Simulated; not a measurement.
## Electronic structure of WS$_{2}$ in real space

```
CELL_PARAMETERS angstrom
0.00000 -5.46982 0.00000
-3.15800 0.00000 0.00000
0.00000 1.82327 -6.16333
ATOMIC_POSITIONS crystal
W 0.50000 0.50000 0.00000
W 0.00000 0.00000 0.00000
S 0.74970 0.50000 0.74910
S 0.24970 0.00000 0.74910
S 0.95556 0.50000 0.25700
S 0.45556 0.00000 0.25700
```

Space group Cm; changed on purpose from its base cell (atom 3 (S) moved by (-0.200, +0.000) A along y and z); not relaxed (largest force 1.9 eV/Å).

Method: DFT PBEsol, scalar-relativistic, plane waves, PAW.

Core electrons are frozen (PAW), and the valence fields are smoothed inside the atomic spheres.

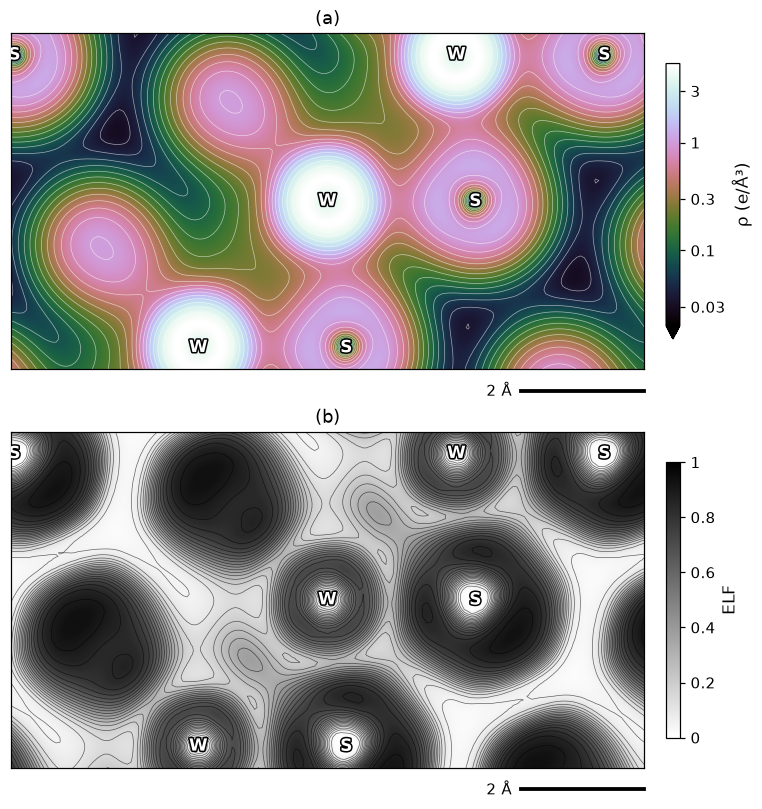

Figure 1. (a) valence charge density (pseudo); (b) ELF on the (111) plane of the conventional cell.

Q: What do the fields say about this system?

A:
- Atoms in the plane: W and S.
- Atoms just off the plane (S, 0.7 Å away) can leave unmarked features too.
- W–S (2.39 Å): the density is about 0.65 e/Å³ at the midpoint; the ELF peaks at about 0.85 in the valence shell of S, 0.8 Å from its nucleus, and is about 0.50 at the midpoint.
- Between the atoms the lowest density in this plane is 0.03 e/Å³.
- The features right at W lie inside the PAW spheres, where the map follows smoothed inner orbitals and isn't to be read closely.

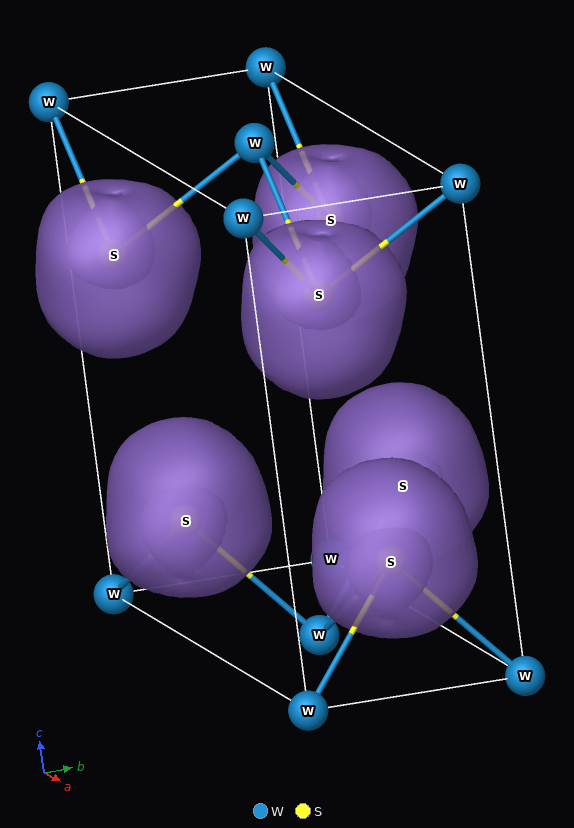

Figure 2. Isosurface of the electron localisation function at 0.7 (purple), seen slightly off an axis. Core shells and regions of very low density are left out. Sticks mark near contacts.

Q: Describe the localisation domains.

A: The surface consists of four regions wrapped around S (the valence shell of each), counted in one cell of 6 atoms. Regions shared between cells count once. Profiles from the grid: W–S (2.35 Å): the ELF peaks at about 0.85 in the valence shell of S, 0.8 Å from its nucleus, and is about 0.50 at the midpoint.

Q: Metal or insulator at this level of theory?

A: It is gapped, with a Kohn–Sham gap of 0.91 eV on the k-point mesh, an upper bound to the gap of this method.

Run time: the PBEsol single point behind this (3 atoms in its input) needed 97 s on one thread of Intel Xeon at 2.5 GHz (Skylake/Cascade Lake), with a peak memory of 0.7 GiB. Launch command: `dft run input.yaml --threads 1 --pin off --max-ram 2560MiB --backend cpu --events-out ev --progress --plain --runs-dir out`. The host was shared, and the program was a development build.
